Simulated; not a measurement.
## GW calculation, with input and output: AlN

AlN (P6₃mc, 4 atoms in the cell), computed with G0W0 on HSE06, plane waves, PAW, no spin polarisation (unnamed code).

The structure derives from an entry of the Crystallography Open Database. The geometry comes from this level: r2SCAN. It belongs to a series of runs on one base structure; here: starting point. Figures and captions count atoms from 1; the log counts them from 0 in places.

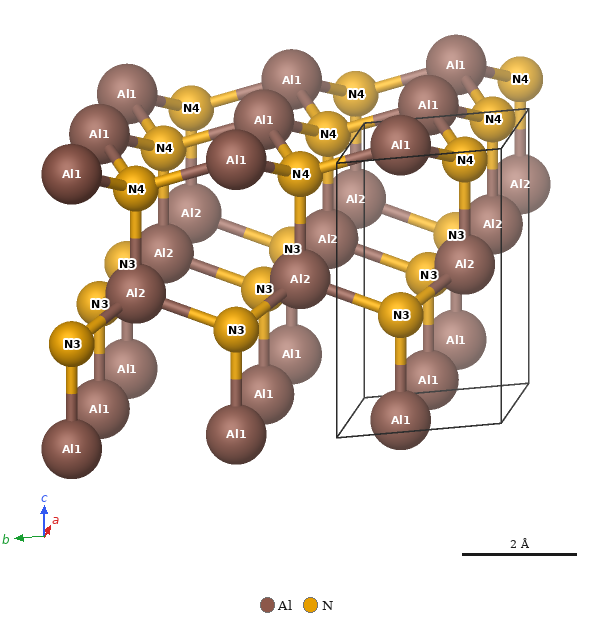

Fig. 1: The input geometry (ball-and-stick view of the cell of the calculation, repeated 3 × 3 × 1, seen at an oblique angle; atoms are numbered from 1 in the order of the input). Near neighbours in the crystal (not all of them lie inside the picture): Al has 4 N at 1.89 to 1.90 Å; N has 4 Al at 1.89 to 1.90 Å.

## Key numbers

```tsv
quantity	value
outcome	converged
space group (tolerance 0.01 Å)	P6₃mc (186)
electrons treated	16
free energy	−1849.4240 eV
Fermi energy	6.272 eV
gap on the k-point mesh	5.60 eV
quasiparticle gap on the mesh	6.52 eV
hardware	2 threads of Arm Neoverse V2, 24 GiB of memory available, shared host
wall time	2.1 min (CPU time 3.6 min)
peak memory	0.88 GiB
```

## Remarks

The GW levels are not extrapolated in basis or mesh.

## The input
```yaml
crystal:
  lattice:
    - [3.1066945036, 0.0, 0.0]
    - [-1.5533472518, 2.6904763619, 0.0]
    - [0.0, 0.0, 4.9785885494]
  atoms:
    - { symbol: Al, position: [0.3333333333, 0.6666666667, -0.0007956041] }
    - { symbol: Al, position: [0.6666666667, 0.3333333333, 0.4992043959] }
    - { symbol: "N", position: [0.3333333333, 0.6666666667, 0.3807956041] }
    - { symbol: "N", position: [0.6666666667, 0.3333333333, 0.8807956041] }
kpoints:
  mp_grid: { grid: [6, 6, 4] }
hamiltonian:
  xc: hse06
scf:
  occupations: { method: fixed }
gw:
  n_empty_bands: 156
  ecut_chi: 140
  qp_bands: [v2, c2]
  qp_kpoints: band_edges
  screening: { model: contour_deformation }
```

Launched with:
```bash
dft run input.yaml --threads 2 --pin off --max-ram 3686MiB --backend cpu --events-out ev --progress --plain --runs-dir out
```

## The program's output
```
Engine: dft, aarch64-unknown-linux-gnu
Pseudopotentials: kind: paw
Pseudopotential: Al, paw, valence charge 3, recommended cutoff 420 eV (normal), Al.paw
Pseudopotential: N, paw, valence charge 5, recommended cutoff 420 eV (normal), N.paw
Functional definition: HSE06
  parameter a = 0.25
  parameter omega = 0.11/bohr
  exchange = pbe_x - a*pbe_x_sr(omega) + a*exact_x_sr(omega)
  correlation = pbe_c
davidson cushion auto → on  (no smearing: the cushion is to keep the highest requested band from converging to the state above it; pin scf.eigensolver.cushion to override)
Crystal: 4 atoms, lattice volume = 41.613 Å³
Basis set: ecut = 420 eV, 809 PW (Γ)
Bands: 12, of which v1, the nominal top of the filled ones, is band 8 counted from 1 (7 counted from 0)
Symmetry: 12 space group operations
Space group: P63mc (ITA 186), of the structure as read, at distance tolerance 3.5e-5 Å
k-points: 21 of 144 (time reversal used)
Non-local potential: Al, projectors of the file, l = 0: 2, l = 1: 2, l = 2: 1
Non-local potential: N, projectors of the file, l = 0: 2, l = 1: 2, l = 2: 1
PAW form: soft (Blöchl's): semilocal exchange-correlation on the pseudo side does not see the compensation charge
PAW frozen core: Al, regenerated for the run's functional, and the local potential with it (the file was generated under x = pbe(κ = 0.804, μ = 0.2195149727645171), c = pbe(β = 0.06672455060314922))
PAW frozen core: N, regenerated for the run's functional, and the local potential with it (the file was generated under x = pbe(κ = 0.804, μ = 0.2195149727645171), c = pbe(β = 0.06672455060314922))
PAW one-centre angular grid: Al, 110 points (default); XC on 64 Gauss nodes
PAW one-centre angular grid: N, 110 points (default); XC on 64 Gauss nodes
Initial density: superposition of atomic densities (neutral atoms: chi_scale 0, normalization atom), corrected by the library's trained network
Initial wavefunctions: pseudopotential atomic-orbital guess
Functional: x = pbe(κ = 0.804, μ = 0.2195149727645171), c = pbe(β = 0.06672455060314922), warm-up for x = pbe(κ = 0.804, μ = 0.2195149727645171) + 0.25 (exact − pbe) at short range (hse, ω = 0.20786987370883472 Å⁻¹), c = pbe(β = 0.06672455060314922); HSE06 as pw.x's `hse` composes it (authors' and Libxc's form: `xc: wpbeh`)
SCF iter   1: F=—  HF=-1848.482173 eV  |F-HF|=—  |Δ(HF+E_count)|=         —  Δρ=8.01e-4  dr2=1.07e-4  ethr=1.77e-3  ⟨swp⟩=2.0  Hψ=1994  notcnv=0
preconditioner: auto → none  [insulator: Δε(μ)=4.229 eV  Ē_g=13.163 eV  n_scr=2 (ndim 8)  ℏωp=23.0 eV  f_vac=0.000]
SCF iter   2: F=-1848.482487 eV  HF=-1848.482422 eV  |F-HF|=6.53e-5  |Δ(HF+E_count)|=   2.48e-4  Δρ=4.10e-4  dr2=2.82e-5  ethr=6.69e-7  ⟨swp⟩=5.2  Hψ=1011  notcnv=0  defer=2
SCF 1 stopped early in 2 iterations: F = -1848.482487 eV  dr2 = 2.82e-5
  greatest PAW one-centre occupation: 0.788 electrons in one spin orbital (limit 2), on the N atom at site 2 (counted from 0), in its partial waves of l = 0
Initial density: handed on by an earlier stage of this run
Initial wavefunctions: those handed on with the density
Functional: x = pbe(κ = 0.804, μ = 0.2195149727645171) + 0.25 (exact − pbe) at short range (hse, ω = 0.20786987370883472 Å⁻¹), c = pbe(β = 0.06672455060314922); HSE06 as pw.x's `hse` composes it (authors' and Libxc's form: `xc: wpbeh`)
Exchange kernel: α = 0.2500, screened, ω = 0.2079 Å⁻¹, Wigner–Seitz truncation, v(0) = 1043.2921 eV·Å³, q-mesh 6×6×4, nearest image of the exchange supercell L = 18.64 Å, pair-density grid 15×15×24, without the augmentation charges, whose exchange is taken in its separable form by FFT convolution over the k-point mesh (sized by the pseudopotential files, 18×18×36 at the most), smooth part of the exact exchange by density-matrix convolution
Frozen-core exchange: fock
SCF iter   1: F=—  HF=-1849.422493 eV  |F-HF|=—  |Δ(HF+E_count)|=         —  Δρ=6.30e-3  dr2=7.64e-3  ethr=1.76e-6  ⟨swp⟩=7.7  Hψ=1510  notcnv=0
preconditioner: auto → none  [insulator: Δε(μ)=5.548 eV  Ē_g=15.160 eV  n_scr=2 (ndim 8)  ℏωp=23.0 eV  f_vac=0.000]
SCF iter   2: F=—  HF=-1849.419639 eV  |F-HF|=—  |Δ(HF+E_count)|=   2.85e-3  Δρ=2.81e-3  dr2=2.15e-3  ethr=1.76e-6  ⟨swp⟩=3.7  Hψ=860  notcnv=0
iter 3 solved again at ethr=5.59e-8 eV; its pass at ethr=1.76e-6 eV (dr2=8.95e-6 eV) is discarded
SCF iter   3: F=—  HF=-1849.418946 eV  |F-HF|=—  |Δ(HF+E_count)|=   6.93e-4  Δρ=1.67e-4  dr2=4.78e-4  ethr=5.59e-8  ⟨swp⟩=2.7  Hψ=1456  notcnv=0  defer=3
SCF iter   4: F=—  HF=-1849.423966 eV  |F-HF|=—  |Δ(HF+E_count)|=   5.02e-3  Δρ=5.09e-4  dr2=9.13e-5  ethr=5.59e-8  ⟨swp⟩=5.7  Hψ=1220  notcnv=0  defer=7
SCF iter   5: F=—  HF=-1849.423946 eV  |F-HF|=—  |Δ(HF+E_count)|=   2.09e-5  Δρ=3.38e-5  dr2=6.79e-6  ethr=5.59e-8  ⟨swp⟩=3.2  Hψ=845  notcnv=0
SCF iter   6: F=-1849.424000 eV  HF=-1849.424002 eV  |F-HF|=1.94e-6  |Δ(HF+E_count)|=   5.67e-5  Δρ=7.49e-5  dr2=3.05e-6  ethr=1.18e-9  ⟨swp⟩=5.5  Hψ=1180  notcnv=0  defer=12
SCF 2 stopped early in 6 iterations: F = -1849.424000 eV  dr2 = 3.05e-6
  greatest PAW one-centre occupation: 0.788 electrons in one spin orbital (limit 2), on the N atom at site 3 (counted from 0), in its partial waves of l = 0
hybrid outer 1: dexx = +5.619e-3 eV, tail = 1.25e-5 eV
Exchange kernel: α = 0.2500, screened, ω = 0.2079 Å⁻¹, Wigner–Seitz truncation, v(0) = 1043.2921 eV·Å³, q-mesh 6×6×4, nearest image of the exchange supercell L = 18.64 Å, pair-density grid 15×15×24, without the augmentation charges, whose exchange is taken in its separable form by FFT convolution over the k-point mesh (sized by the pseudopotential files, 18×18×36 at the most), smooth part of the exact exchange by density-matrix convolution
Frozen-core exchange: fock
SCF iter   1: F=—  HF=-1849.423990 eV  |F-HF|=—  |Δ(HF+E_count)|=         —  Δρ=2.38e-5  dr2=8.85e-8  ethr=3.92e-7  ⟨swp⟩=2.3  Hψ=599  notcnv=0
preconditioner: auto → none  [insulator: Δε(μ)=5.599 eV  Ē_g=15.172 eV  n_scr=2 (ndim 8)  ℏωp=23.0 eV  f_vac=0.000]
SCF iter   2: F=-1849.423990 eV  HF=-1849.423990 eV  |F-HF|=1.06e-8  |Δ(HF+E_count)|=   1.09e-7  Δρ=7.12e-6  dr2=2.86e-8  ethr=4.18e-10  ⟨swp⟩=4.9  Hψ=1072  notcnv=0  defer=1
SCF 3 converged in 2 iterations: F = -1849.423990 eV  dr2 = 2.86e-8
```

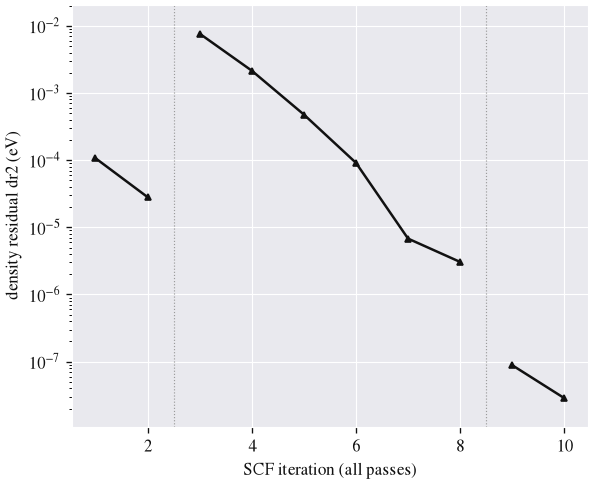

Fig. 2: Convergence of the self-consistent field: density residual dr2 against the SCF iteration. The run starts with a semilocal functional; after that each stretch between dotted lines is one SCF of the hybrid functional between two exact rebuilds of the exchange operator by the outer loop. Early passes are stopped at a loose threshold. The passes take 2, 6 and 2 iterations.

```
hybrid outer 2: dexx = +1.557e-7 eV, tail = 6.34e-8 eV, Δε = 2.17e-3 eV (about 2.06e-4 eV left of the loop's levels)
NSCF: frozen V_eff on 21 k-points
Exchange-term sweep: 0 of 21 (spin, k) points
Exchange-term sweep: 2 of 21 (spin, k) points
Exchange-term sweep: 3 of 21 (spin, k) points
Exchange-term sweep: 4 of 21 (spin, k) points
Exchange-term sweep: 5 of 21 (spin, k) points
Exchange-term sweep: 6 of 21 (spin, k) points
Exchange-term sweep: 7 of 21 (spin, k) points
Exchange-term sweep: 8 of 21 (spin, k) points
Exchange-term sweep: 9 of 21 (spin, k) points
Exchange-term sweep: 10 of 21 (spin, k) points
Exchange-term sweep: 11 of 21 (spin, k) points
Exchange-term sweep: 12 of 21 (spin, k) points
Exchange-term sweep: 13 of 21 (spin, k) points
Exchange-term sweep: 14 of 21 (spin, k) points
Exchange-term sweep: 15 of 21 (spin, k) points
Exchange-term sweep: 16 of 21 (spin, k) points
Exchange-term sweep: 17 of 21 (spin, k) points
Exchange-term sweep: 18 of 21 (spin, k) points
Exchange-term sweep: 19 of 21 (spin, k) points
Exchange-term sweep: 20 of 21 (spin, k) points
Exchange-term sweep: 21 of 21 (spin, k) points
G₀W₀ screening: q 1/21
G₀W₀ screening: q 2/21 (q-point 17)
G₀W₀ screening: q 3/21 (q-point 5)
G₀W₀ screening: q 4/21 (q-point 8)
G₀W₀ screening: q 5/21 (q-point 14)
G₀W₀ screening: q 6/21 (q-point 16)
G₀W₀ screening: q 7/21 (q-point 18)
G₀W₀ screening: q 8/21 (q-point 4)
G₀W₀ screening: q 9/21 (q-point 6)
G₀W₀ screening: q 10/21 (q-point 7)
G₀W₀ screening: q 11/21 (q-point 9)
G₀W₀ screening: q 12/21 (q-point 11)
G₀W₀ screening: q 13/21
G₀W₀ screening: q 14/21 (q-point 15)
G₀W₀ screening: q 15/21 (q-point 20)
G₀W₀ screening: q 16/21 (q-point 10)
G₀W₀ screening: q 17/21 (q-point 12)
G₀W₀ screening: q 18/21 (q-point 2)
G₀W₀ screening: q 19/21
G₀W₀ screening: q 20/21 (q-point 21)
G₀W₀ screening: q 21/21 (q-point 3)
G₀W₀ self-energy: k 1/15
G₀W₀ self-energy: k 2/15
G₀W₀ self-energy: k 3/15
G₀W₀ self-energy: k 4/15
G₀W₀ self-energy: k 5/15
G₀W₀ self-energy: k 6/15
G₀W₀ self-energy: k 7/15
G₀W₀ self-energy: k 8/15
G₀W₀ self-energy: k 9/15
G₀W₀ self-energy: k 10/15
G₀W₀ self-energy: k 11/15
G₀W₀ self-energy: k 12/15
G₀W₀ self-energy: k 13/15
G₀W₀ self-energy: k 14/15
G₀W₀ self-energy: k 15/15
hybrid SCF converged: 2 outer / 8 inner (+2 warm-up), last move |dexx| = 1.56e-7 eV, tail = 6.34e-8 eV
Stability not checked: this state was not tested for a lower state beside it, because the functional holds exact exchange (a hybrid, or Hartree-Fock), whose exchange loop this test does not read (fock_operator; see scf.lower_state_search)
Free energy (F): -1849.423990 eV
Frozen-core exchange: fock
Harris-Foulkes:  -1849.423990 eV  (|F-HF|=1.06e-8)
Internal energy: -1849.423990 eV  (E = F + TS)
E sigma→0 (E₀):  -1849.423990 eV
Fermi energy:    6.272243 eV
--- Per-component energies (eV) ---
  E_band       = 8.362941
  E_kinetic    = 320.365598
  E_local      = -446.626289  (includes V_loc(G=0)·N_el)
  E_nonlocal   = 108.499471
  E_hartree    = 156.030202
  E_xc         = -165.312875
  E_vxc        = -174.022811  (∫ρ·V_xc dr)
  E_exx        = -35.898692  (= α·E_x^exact, valence–valence)
  E_paw        = -1193.777173  (= ΣΔE_a)
  E_vpaw       = -40.115681  (= ΣTr[D̂ρ^β])
  E_aug_tail   = 0.000192  (compensation charges beyond the density's cutoff)
  E_ewald      = -592.570436
  E_core_change = -0.133989  (= ΣΔE_core)
  E_smearing   = -0.000000  (= −TS)
  E_closure    = -0.000000  (closes the sum)
  Σ components = -1849.423990   (vs F -1849.423990, Δ=0.00e0)
--- Band table (eV; the first three rows and the last of 21) ---
  k-point 0: bands = ["-10.4071", "-8.1288", "-0.2157", "5.3281", "5.3281", "6.0405", "6.0405", "6.2722", "11.8712", "14.4639"]
  k-point 1: bands = ["-10.1541", "-8.5842", "0.6500", "5.0064", "5.4269", "5.4269", "5.9304", "5.9304", "12.8658", "14.5928"]
  k-point 2: bands = ["-9.4603", "-9.4603", "2.6892", "2.6892", "5.6730", "5.6730", "5.6730", "5.6730", "14.2655", "14.2655"]
  k-point 20: bands = ["-7.7021", "-7.7021", "1.0522", "1.0522", "2.1076", "2.1076", "5.4041", "5.4041", "15.1723", "15.1723"]
  guard bands above this table: 2 of the run's 12 bands. The solve was not asked for them (output.publish_guard_bands: true or output.eigenvalues: true publishes all)
--- G₀W₀: contour deformation, 6 samples at zero and on the imaginary axis and 2 off it, 144 q-points, 156 empty bands' worth ---
  eigenvalues of the whole cell's RPA ε∞ on this k-mesh (on a slab, of 1 + 4πα/V) = 3.5636, 3.5636, 3.6906; static W/v taken at q = 0 is 0.277793
  bands read: the sum over 164 bands ends inside a degenerate multiplet in 2 slots, whose members it reads at an even weight; the widest, k=0: bands 164 to 165 (counted from 1) at 1/2 each
  gw.qp_kpoints: band_edges: 15 of 21 stored k-points solved, in 1 pass; an edge of the gap read off the rows below is read off those points alone
    valence top: of the k-points left out ik 13 came nearest to being solved in a further pass, in band 8 (counted from 1, as in the quasiparticle table): it holds the edge there only if its correction is more favourable than any solved in that band by at least 0.600 eV; those differ by 0.131 eV
    conduction bottom: of the k-points left out ik 16 came nearest to being solved in a further pass, in band 9 (counted from 1, as in the quasiparticle table): it holds the edge there only if its correction is more favourable than any solved in that band by at least 1.353 eV; those differ by 0.272 eV
    ik  band        ε_KS         Σx   Σc(E_QP)       V_xc       Z   E_QP_lin       E_QP  E_QP is
     0     7      6.0405   -21.7691     2.8332   -18.5724  0.8091     5.6761     5.6770  root
     0     8      6.2722   -21.7786     2.7764   -18.6580  0.8094     5.9273     5.9281  root
     0     9     11.8712    -9.3933    -3.7946   -13.7606  0.8398    12.4456    12.4440  root
     0    10     14.4639    -7.7302    -4.1947   -12.5167  0.8451    15.0576    15.0556  root
     1     7      5.9304   -21.7683     2.8587   -18.5392  0.8087     5.5591     5.5601  root
     1     8      5.9304   -21.7683     2.8587   -18.5392  0.8087     5.5591     5.5601  root
     1     9     12.8658    -9.6551    -3.8720   -14.1306  0.8346    13.4714    13.4694  root
     1    10     14.5928    -7.9754    -4.2216   -12.7955  0.8417    15.1934    15.1912  root
     2     7      5.6730   -21.7597     2.9131   -18.4617  0.8078     5.2870     5.2880  root
     2     8      5.6730   -21.7597     2.9131   -18.4617  0.8078     5.2870     5.2880  root
     2     9     14.2655    -8.9773    -4.1674   -13.7626  0.8325    14.8857    14.8834  root
     2    10     14.2655    -8.9773    -4.1674   -13.7626  0.8325    14.8857    14.8834  root
     3     7      5.9522   -21.8386     2.8582   -18.6131  0.8087     5.5841     5.5850  root
     3     8      6.0853   -21.7485     2.8132   -18.5793  0.8088     5.7284     5.7293  root
     3     9     13.1962    -9.6156    -3.9197   -14.1459  0.8331    13.8089    13.8068  root
     3    10     15.5704    -7.6175    -4.3334   -12.5556  0.8400    16.1775    16.1752  root
     4     7      5.6799   -21.5547     2.8736   -18.2946  0.8079     5.2924     5.2935  root
     4     8      5.7804   -21.7688     2.8858   -18.5039  0.8082     5.4003     5.4013  root
     4     9     13.6549    -9.1252    -4.0136   -13.7369  0.8326    14.2551    14.2530  root
     4    10     15.6095    -7.9011    -4.3816   -12.8827  0.8334    16.2121    16.2096  root
     6     7      5.3402   -21.3154     2.8960   -18.0170  0.8070     4.9366     4.9378  root
     6     8      5.6684   -21.8123     2.9105   -18.5170  0.8078     5.2826     5.2837  root
     6     9     13.9418    -6.8369    -4.1008   -11.4377  0.8431    14.4434    14.4419  root
     6    10     14.3912    -5.9516    -4.1852   -10.5890  0.8420    14.8447    14.8434  root
     7     7      5.4067   -21.5130     2.9213   -18.1925  0.8068     5.0064     5.0075  root
     7     8      5.4248   -21.6849     2.9435   -18.3403  0.8071     5.0225     5.0236  root
     7     9     13.3056    -6.5450    -4.0282   -11.0416  0.8463    13.7752    13.7739  root
     7    10     14.3290    -6.3856    -4.1681   -11.0332  0.8423    14.8100    14.8086  root
     8     7      4.8977   -21.4768     3.0270   -18.0167  0.8053     4.4631     4.4645  root
     8     8      4.8977   -21.4768     3.0270   -18.0167  0.8053     4.4631     4.4645  root
     8     9     13.5903    -6.6479    -4.0523   -11.1778  0.8442    14.0693    14.0680  root
     8    10     13.5903    -6.6479    -4.0523   -11.1778  0.8442    14.0693    14.0680  root
     9     7      4.3913   -20.4671     2.9424   -17.0690  0.8051     3.9340     3.9356  root
     9     8      5.5148   -21.7859     2.9368   -18.4556  0.8073     5.1202     5.1213  root
     9     9     13.4262    -6.3723    -3.9774   -10.8029  0.8434    13.8806    13.8794  root
     9    10     13.4746    -5.9736    -4.0367   -10.4652  0.8507    13.9308    13.9296  root
    10     7      4.9763   -21.2083     2.9554   -17.8288  0.8059     4.5508     4.5522  root
    10     8      5.2469   -21.6440     2.9723   -18.2604  0.8066     4.8344     4.8356  root
    10     9     12.6707    -6.1950    -3.9230   -10.5555  0.8497    13.1093    13.1083  root
    10    10     13.5648    -6.2352    -4.0467   -10.7456  0.8476    14.0297    14.0285  root
    11     7      4.7937   -21.2634     3.0003   -17.8330  0.8048     4.3622     4.3636  root
    11     8      4.7937   -21.2634     3.0003   -17.8330  0.8048     4.3622     4.3636  root
    11     9     12.9373    -6.4403    -3.9578   -10.8545  0.8479    13.3948    13.3937  root
    11    10     12.9373    -6.4403    -3.9578   -10.8545  0.8479    13.3948    13.3937  root
    15     7      4.6245   -20.9683     2.9947   -17.5297  0.8048     4.1791     4.1806  root
    15     8      4.7069   -21.2703     3.0267   -17.8042  0.8047     4.2659     4.2674  root
    15     9     13.3790    -5.4786    -4.0225    -9.9017  0.8475    13.7805    13.7796  root
    15    10     14.9616    -6.7416    -4.2367   -11.4910  0.8370    15.4760    15.4743  root
    17     7      5.1900   -21.5640     2.9586   -18.1965  0.8062     4.7799     4.7811  root
    17     8      5.1900   -21.5640     2.9586   -18.1965  0.8062     4.7799     4.7811  root
    17     9     13.9254    -6.7149    -4.0856   -11.2889  0.8417    14.4152    14.4137  root
    17    10     13.9254    -6.7149    -4.0856   -11.2889  0.8417    14.4152    14.4137  root
    18     7      3.6994   -20.8014     3.1778   -17.1483  0.7994     3.2222     3.2242  root
    18     8      3.6994   -20.8014     3.1778   -17.1483  0.7994     3.2222     3.2242  root
    18     9     12.6146    -4.7047    -3.9671    -9.0181  0.8542    12.9615    12.9609  root
    18    10     16.2149    -7.3514    -4.5215   -12.4276  0.8205    16.7721    16.7696  root
    20     7      5.4041   -21.7446     2.9416   -18.4082  0.8066     5.0082     5.0093  root
    20     8      5.4041   -21.7446     2.9416   -18.4082  0.8066     5.0082     5.0093  root
    20     9     15.1723    -6.5121    -4.3316   -11.3292  0.8309    15.6595    15.6578  root
    20    10     15.1723    -6.5121    -4.3316   -11.3292  0.8309    15.6595    15.6578  root
```

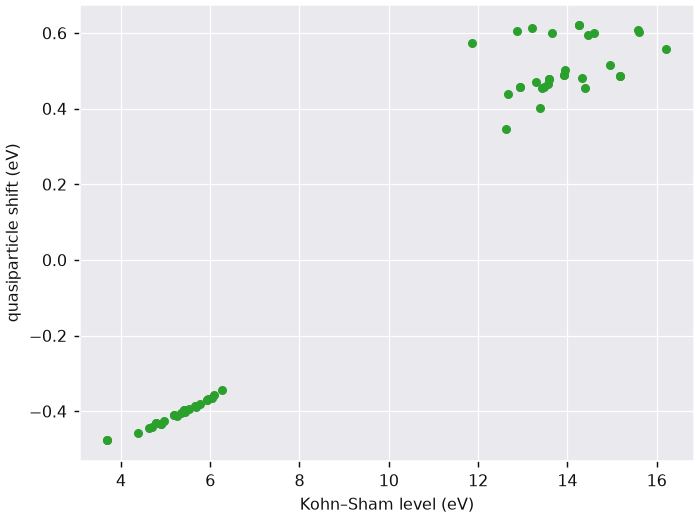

Fig. 3: Quasiparticle corrections (linearised) against the Kohn–Sham levels, for the bands and k-points computed. On this mesh the gap goes from 5.60 to 6.52 eV.
